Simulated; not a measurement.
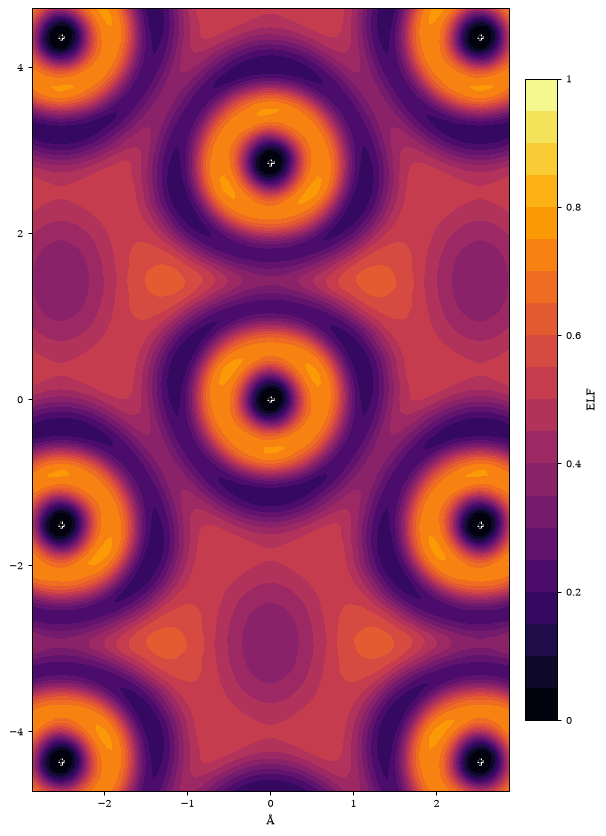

The ELF on a plane through atoms (crosses mark nuclei in the plane).

Theory: DFT r2SCAN, scalar-relativistic, plane waves, PAW.

Candidates:
A. ZnS, a = 3.73 Å, b = 3.73 Å, c = 9.86 Å, α = 90.00°, β = 90.00°, γ = 120.00°. Space group R3m; not relaxed (largest force 0.3 eV/Å).
B. Ta2Si, a = 6.17 Å, b = 6.17 Å, c = 5.05 Å, α = 90.00°, β = 90.00°, γ = 90.00°. Space group I4/mcm; a cell that goes back to a database of computed crystals (as listed there, or changed since), not necessarily the ambient phase.

**Which candidate gave the map?**

Candidate B: Ta2Si on the (11̄0) plane of the conventional cell, which holds Ta. Ta–Ta (2.85 Å): the ELF is about 0.35 at the midpoint. Ta–Ta (2.94 Å): the ELF is about 0.35 at the midpoint.

Time and hardware: of two timed runs behind this (r2SCAN single point), the shorter took 17 s of wall time and the longer 87 s, on one thread of Arm Neoverse V1 or Intel Xeon at 2.5 GHz (Skylake/Cascade Lake). Shared hosts; development build.
